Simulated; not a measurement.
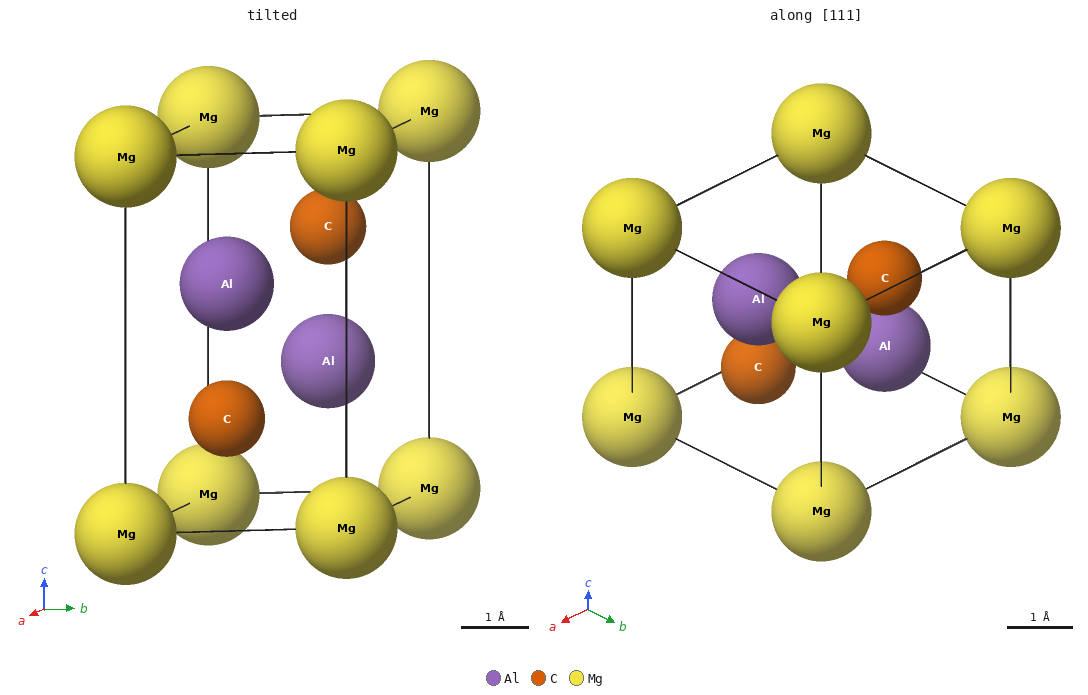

The figure gives a spheres-only picture of the atoms, viewed slightly off an axis and along [111]. Lines trace the edges of the conventional unit cell. Cell: a = 3.375 Å, b = 3.375 Å, c = 5.814 Å, α = 90.00°, β = 90.00°, γ = 120.00°.

The formula is MgAl₂C₂. Space group P-3m1 (No. 164), lattice primitive hexagonal. The structure is of the kind named CaAl₂Si₂ type. Cell content 1 Mg, 2 Al, 2 C; Z = 1. Around each Al lie four C and three Al (about 2.1 Å to C, 2.4 Å to Al). About every C there are four Al and three Mg (about 2.1 Å to Al, 2.5 Å to Mg). The neighbours of Mg are six C in a distorted octahedral arrangement at about 2.5 Å.

Where the cell comes from: a measured structure from the Crystallography Open Database, scaled to 99.8 % of the listed volume. No relaxation was applied. A calculation with the program used it as input.

At this level of theory the cell isn't at rest (force components up to 3.1 eV/Å), so its distances can differ from those at equilibrium, the more so the softer the solid.

Run time: the run behind this (5 atoms in its input) took 41 s on one thread (processor not recorded). The program was a development build.
